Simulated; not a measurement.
## A series of single points on ScF3

System: ScF3 (4 atoms in the cell).
Method: DFT, PBEsol, all-electron LAPW, scalar-relativistic; levels at fixed fractional wave vectors of a strained or displaced cell, no spin polarisation.

The 6 runs differ only in the geometry, by a strain of the cell at fixed fractional positions. Against run 3, the strain is εxx = η, εyy = η and εzz = 0.99 η. The structure derives from an entry of the Crystallography Open Database.

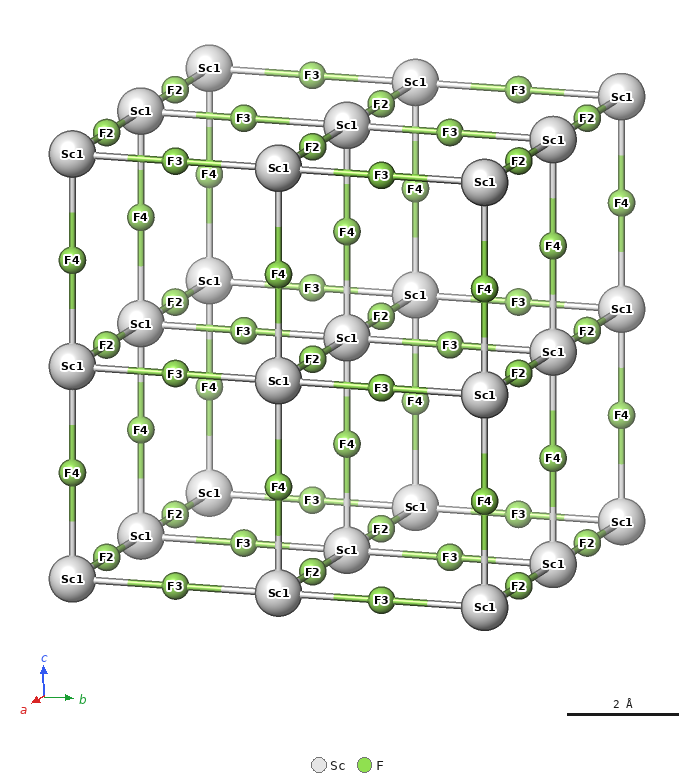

Figure 1. The structure of run 3 (ball-and-stick view of the cell of the calculation, repeated 2 × 2 × 2, seen slightly off an axis; atoms are numbered from 1 in the order of the input).

### Input of run 3
```yaml
crystal:
  lattice:
    - [2.78362218273, 1.60712501652, 2.27323423924]
    - [-2.78362218273, 1.60712501652, 2.27323423924]
    - [0.0, -3.21425003305, 2.27323423924]
  atoms:
    - { symbol: Sc, position: [0.0, 0.0, 0.0] }
    - { symbol: F, position: [0.5, 0.0, 1.0] }
    - { symbol: F, position: [1.0, 0.5, 0.0] }
    - { symbol: F, position: [0.0, 1.0, 0.5] }
kpoints:
  mp_grid: { grid: [6, 6, 6] }
scf:
  occupations: { method: fixed }
  convergence: { dr2_threshold: 1.0e-10 }
hamiltonian:
  xc: pbesol
  pseudopotentials: { kind: all_electron, lapw: { basis_error: 0.0005 } }
output:
  forces: true
  stress: true
  eigenstates:
    kpoints:
      - [0.0, 0.0, 0.0]
      - [0.500449129, 0.499775436, 0.499775436]
      - [-0.5, 0.0, 0.0]
      - [0.0, -0.5, 0.0]
      - [0.0, 0.0, -0.5]
      - [-0.5, 0.0, -0.5]
      - [-0.5, -0.5, 0.0]
      - [0.0, -0.5, -0.5]
  eigenvalues: true
```

Command:
```bash
dft run input.yaml --threads 1 --pin off --max-ram 3072MiB --backend cpu --events-out ev --progress --plain --runs-dir out
```

Run 4 differs from it as follows:
```diff
-    - [2.78362218273, 1.60712501652, 2.27323423924]
-    - [-2.78362218273, 1.60712501652, 2.27323423924]
-    - [0.0, -3.21425003305, 2.27323423924]
+    - [2.80698647393, 1.62061439633, 2.29223877959]
+    - [-2.80698647393, 1.62061439633, 2.29223877959]
+    - [0.0, -3.24122879267, 2.29223877959]
```

### Results, with one run withheld

| run | strain parameter η (%) | free energy per atom, from the lowest run given (meV) | pressure (GPa) | gap on the mesh (eV) |
| --- | --- | --- | --- | --- |
| 1 | −1.8684 | 74.78 | 14.98 | 6.86 |
| 2 | −0.7565 | 36.50 | 9.98 | 6.69 |
| 3 | 0.0000 | 18.44 | 6.97 | 6.58 |
| 4 | 0.8404 | ? | ? | ? |
| 5 | 1.4544 | 0.00 | 1.99 | 6.36 |
| 6 | 2.8650 | 0.30 | −1.98 | 6.15 |

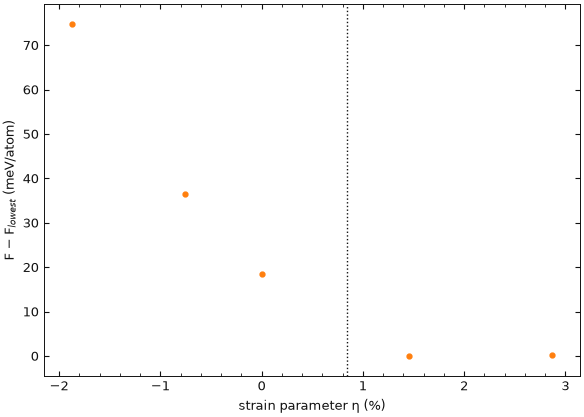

Figure 2. Free energy per atom of the runs given; the dotted line marks run 4.

Estimate the energy of run 4 from the others.

A cubic polynomial in the coordinate, fitted to the 5 runs given, misses them by at most 0.01 meV per atom. With x = η − 0.3389, it reads F = 12.28 − 16.414 x + 5.0317 x² − 0.16289 x³ (meV per atom). At run 4 it gives 5.29 meV per atom, and the run itself gives 5.30. The fit has its minimum at η = 2.1248 %. The gap on the mesh goes, without turning, from 6.86 eV in run 1 to 6.15 eV in run 6; run 4 has 6.45 eV. These are gaps of this functional on this mesh, which can miss the band edges; they aren't the measured gap.

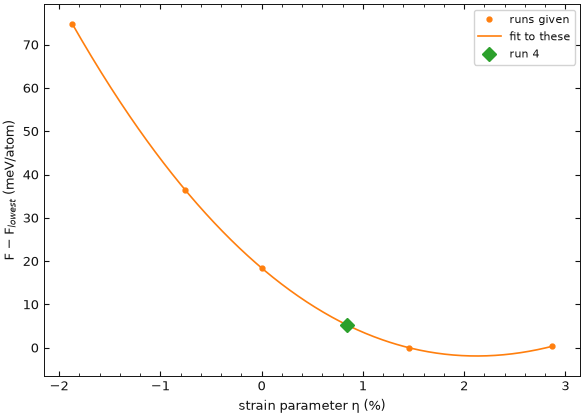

Figure 3. The fit and the withheld run.

### Output, shortened to warnings, some set-up lines, iterations and results (run 4)
```
Basis set: ecut = 422.11485175105224 eV, 1237 PW (Γ), exchange–correlation at level 2
Symmetry: 12 space group operations
k-points: 32 of 216
Initial density: superposition of atomic densities (chi_scale 0.1, normalization cell, long waves kept (reshape's long-wave potential 0.02 eV rms))
[...]
SCF iter   1: F=—  HF=-28913.534879 eV  |F-HF|=—  |Δ(HF+E_count)|=         —  Δρ=7.09e-2  dr2=3.36e0  ethr=7.32e-3  ⟨swp⟩=2.0  Hψ=5886  notcnv=0
SCF iter   2: F=—  HF=-28911.394511 eV  |F-HF|=—  |Δ(HF+E_count)|=    2.14e0  Δρ=1.36e-2  dr2=1.28e-1  ethr=2.78e-4  ⟨swp⟩=2.0  Hψ=4961  notcnv=0
SCF iter   3: F=—  HF=-28911.186876 eV  |F-HF|=—  |Δ(HF+E_count)|=   2.08e-1  Δρ=1.73e-2  dr2=2.36e-1  ethr=2.78e-4  ⟨swp⟩=3.0  Hψ=3307  notcnv=0
SCF iter   4: F=—  HF=-28911.204403 eV  |F-HF|=—  |Δ(HF+E_count)|=         —  Δρ=3.37e-3  dr2=1.26e-2  ethr=2.78e-4  ⟨swp⟩=3.1  Hψ=2904  notcnv=0
SCF iter   5: F=—  HF=-28911.204279 eV  |F-HF|=—  |Δ(HF+E_count)|=   1.24e-4  Δρ=8.93e-4  dr2=8.89e-4  ethr=2.74e-5  ⟨swp⟩=3.0  Hψ=3042  notcnv=0
SCF iter   6: F=—  HF=-28911.205797 eV  |F-HF|=—  |Δ(HF+E_count)|=   1.52e-3  Δρ=5.02e-4  dr2=2.68e-4  ethr=1.93e-6  ⟨swp⟩=3.3  Hψ=3120  notcnv=0
SCF iter   7: F=—  HF=-28911.206318 eV  |F-HF|=—  |Δ(HF+E_count)|=   5.20e-4  Δρ=9.48e-5  dr2=1.25e-5  ethr=5.83e-7  ⟨swp⟩=3.3  Hψ=3084  notcnv=0
SCF iter   8: F=—  HF=-28911.206370 eV  |F-HF|=—  |Δ(HF+E_count)|=   5.23e-5  Δρ=3.05e-5  dr2=8.06e-7  ethr=2.73e-8  ⟨swp⟩=3.3  Hψ=3262  notcnv=0
SCF iter   9: F=—  HF=-28911.206372 eV  |F-HF|=—  |Δ(HF+E_count)|=   2.00e-6  Δρ=4.46e-6  dr2=1.47e-8  ethr=1.75e-9  ⟨swp⟩=3.3  Hψ=3156  notcnv=0
SCF iter  10: F=—  HF=-28911.206372 eV  |F-HF|=—  |Δ(HF+E_count)|=   6.87e-8  Δρ=5.54e-7  dr2=2.35e-10  ethr=3.20e-11  ⟨swp⟩=3.3  Hψ=3203  notcnv=0
SCF iter  11: F=-28911.206372 eV  HF=-28911.206372 eV  |F-HF|=7.28e-12  |Δ(HF+E_count)|=   1.70e-9  Δρ=1.06e-7  dr2=6.54e-12  ethr=1.35e-11 (applied; sched 1.00e-12)  …
SCF 1 converged in 11 iterations: F = -28911.206372 eV  dr2 = 6.54e-12
NSCF: frozen V_eff on 8 k-points
SCF converged after 11 iterations
Free energy (F): -28911.206372 eV
Harris-Foulkes:  -28911.206372 eV  (|F-HF|=7.28e-12)
Internal energy: -28911.206372 eV  (E = F + TS)
E sigma→0 (E₀):  -28911.206372 eV
Fermi energy:    0.090614 eV
--- Per-component energies (eV) ---
  E_band       = -7470.037832
  E_kinetic    = 29083.737770
  E_xc         = -1865.182883
  E_electrostatic = -56129.761259  (all electrons and nuclei)
  E_smearing   = -0.000000  (= −TS)
  E_closure    = 0.000000  (closes the sum)
  E_atoms      = -28884.555758  (free atoms, spherical and without spin; not in F)
  Σ components = -28911.206372   (vs F -28911.206372, Δ=0.00e0)
  Basis errors (estimates in eV, not in F): energy 2.6e-4 per atom: plane waves 2.4e-4 (1.4e-4 summed), levels above the bands 0.0e0, relativity 1.3e-7, radial functions 2.2e-5, core shells 3.9e-14; eigenvalues (radial functions only) 1.6e-6; not estimated: angular momenta, meshes, grids; target …
--- Forces (eV/Å), atoms counted from 1 ---
  atom   1  Sc    -0.00000000     0.00000000     0.00000000
  atom   2  F      0.00000000    -0.00000000     0.00000000
  atom   3  F      0.00000000     0.00000000    -0.00000000
  atom   4  F      0.00000000     0.00000000    -0.00000000
  max |Σ_I F_I| component: 9.66e-30 eV/Å
--- Stress (GPa, compression-positive) ---
        3.973845      -0.000000      -0.000000
       -0.000000       3.973845       0.000000
       -0.000000       0.000000       3.968892
  P = ⅓ Tr σ = 3.9722 GPa (39.722 kbar)
```

Run times: 6 timed runs behind this (inputs of 4 atoms) took 25 to 31 s of wall time each (median 29 s), on one thread of Intel Xeon Platinum 8488C (Sapphire Rapids). The hosts were shared, so the times are rough. The program was a development build.
